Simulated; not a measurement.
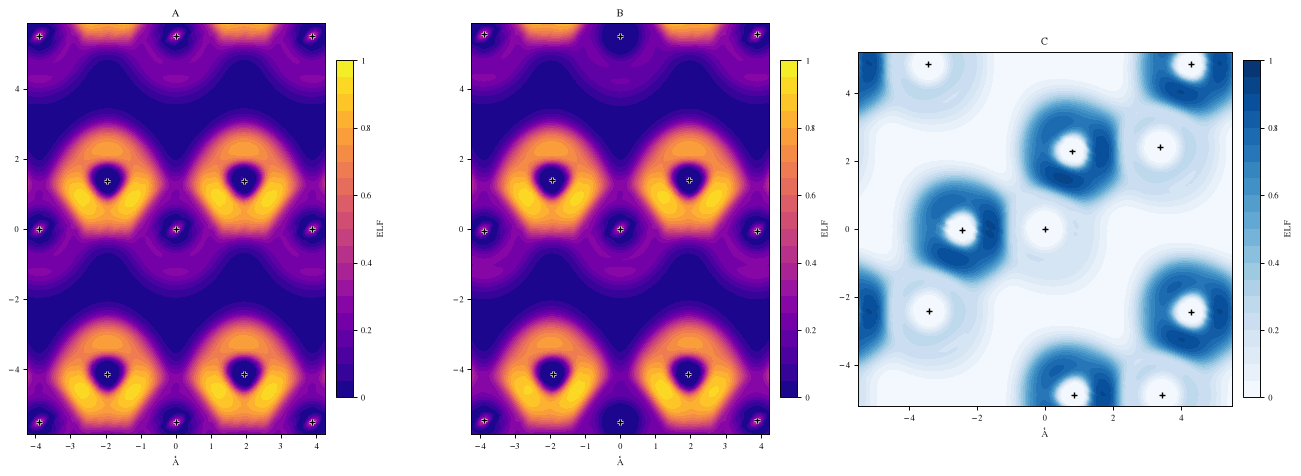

The electron localisation function of 3 systems, each on a plane through atoms (crosses mark nuclei in the plane).

Method: DFT PBE, scalar-relativistic, plane waves, PAW.

System 1: ZnIn15P16 (cell with a defect), the (11̄0) plane of the calculation cell. Spin-polarised.

```
CELL_PARAMETERS angstrom
-5.95979 -5.95979 5.95979
5.95979 -5.95979 -5.95979
5.95979 5.95979 5.95979
ATOMIC_POSITIONS crystal
Zn 0.25188 0.00207 0.75146
In 0.00167 0.00075 0.99649
In 0.49634 0.75194 0.75042
In 0.25025 0.75205 0.99644
In 0.00427 0.75477 0.25583
In 0.75025 0.00076 0.25043
In 0.49627 0.00071 0.50157
In 0.00162 0.24688 0.75043
In 0.75019 0.50075 0.75035
In 0.49930 0.49561 0.99945
In 0.25021 0.50075 0.25036
In 0.00423 0.50619 0.50437
In 0.75576 0.75460 0.50425
In 0.74519 0.24976 0.99942
In 0.49920 0.24971 0.24522
In 0.25023 0.24674 0.50162
P 0.24987 0.76412 0.75014
P 0.00083 0.75129 0.00163
P 0.49937 0.50104 0.75037
P 0.25026 0.50118 0.99964
P 0.99890 0.50009 0.24974
P 0.74956 0.74941 0.24968
P 0.50147 0.75136 0.50106
P 0.01367 0.00042 0.75013
P 0.75055 0.24990 0.75036
P 0.48608 0.23662 0.98637
P 0.25023 0.24999 0.25083
P 0.00086 0.25195 0.50102
P 0.74953 0.49998 0.49903
P 0.75065 0.00071 0.99960
P 0.49942 0.00072 0.25079
P 0.24982 0.00038 0.51389
```

System 2: GaP, the (101̄) plane of the calculation cell. Space group F-43m; a cell that goes back to a database of computed crystals (as listed there, or changed since), not necessarily the ambient phase.

System 3: ZnGa7P8 (cell charge −1, with a compensating background) (cell with a defect), the (11̄0) plane of the calculation cell. 

Match each panel to its system.

Panel A is system 2, GaP: the plane holds Ga and P. Ga–P (2.38 Å): the ELF peaks at about 0.90 in the valence shell of P, 0.8 Å from its nucleus, and is about 0.75 at the midpoint. Panel B is system 3, ZnGa7P8: the plane holds Zn, Ga and P. Zn–P (2.36 Å): the ELF peaks at about 0.90 in the valence shell of P, 0.8 Å from its nucleus, and is about 0.65 at the midpoint. Panel C is system 1, ZnIn15P16: the plane holds Zn, In and P. Zn–P (2.42 Å): the ELF peaks at about 0.90 in the valence shell of P, 0.8 Å from its nucleus, and is about 0.65 at the midpoint.

Wall time of the runs: PBE single point (16 atoms), 2.6 s; PBE relaxation (2 runs, 16 to 32 atoms), 26 s to 5.6 min each. They ran on 4 threads of Intel Xeon at 2.1 GHz (Emerald Rapids) or Intel Xeon at 2.7 GHz. Launch command: `dft run input.yaml --threads 4 --pin off --max-ram 8192MiB --backend cpu --events-out ev --progress --plain --runs-dir out`. The times give a sense of scale, and aren't a controlled comparison. The hosts were shared, so the times are rough. The program was a development build.
